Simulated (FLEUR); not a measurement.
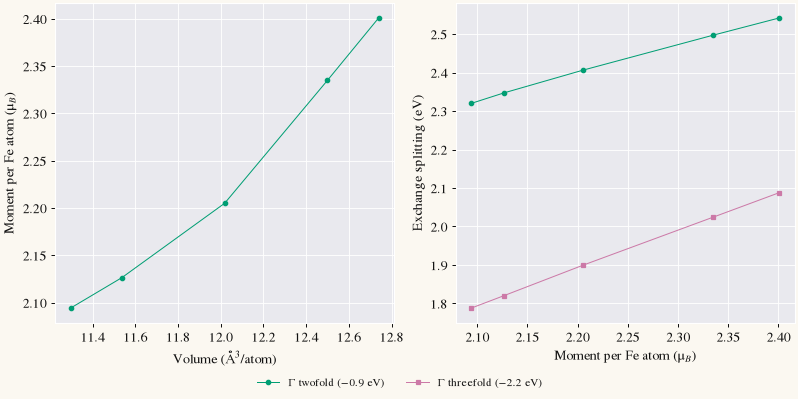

Left: net moment of the cell per Fe atom against volume. Right: exchange splitting (minority less majority energy of one level, in eV) against that moment. Levels are named by k point, degeneracy and the majority energy from the Fermi level at the middle volume.

System: bcc Fe, space group Im-3m (No. 229), 1 atom in the primitive cell. The ferromagnetic cell is scaled at fixed shape and fractional positions; at the middle volume, cubic a = 2.886 Å. Computed with FLEUR MaX-R8.1 (later development tree): LDA, all-electron, collinear spin, ferromagnetic start, no spin-orbit coupling, 13×13×13 k mesh, Fermi-Dirac smearing of 0.05 eV.

> How do moment and exchange splitting change with volume, and how are they related?

The moment grows from 2.09 to 2.40 μB as the cell expands, and the splittings follow: 2.32 to 2.54 eV for Γ twofold (−0.9 eV) and 1.79 to 2.09 eV for Γ threefold (−2.2 eV). Splitting over moment is 1.06 to 1.11 and 0.85 to 0.87 eV per μB, nearly constant, as the Stoner picture Δ = I·m has it.

| volume (Å³/atom) | moment (μB per Fe) | Γ twofold (−0.9 eV) | Γ threefold (−2.2 eV) |
| --- | --- | --- | --- |
| 11.30 | 2.09 | 2.32 | 1.79 |
| 11.54 | 2.13 | 2.35 | 1.82 |
| 12.02 | 2.21 | 2.41 | 1.90 |
| 12.50 | 2.33 | 2.50 | 2.02 |
| 12.74 | 2.40 | 2.54 | 2.09 |

Time and hardware: 5 timed runs behind this (LDA equation of state) took 26 to 29 s of wall time each (median 28 s), on one thread of Arm Neoverse V2. Launch command: `inpgen -f crystal.txt -profile fastHighL; fleur_MPI`. The hosts were shared with other jobs, which can slow a run.
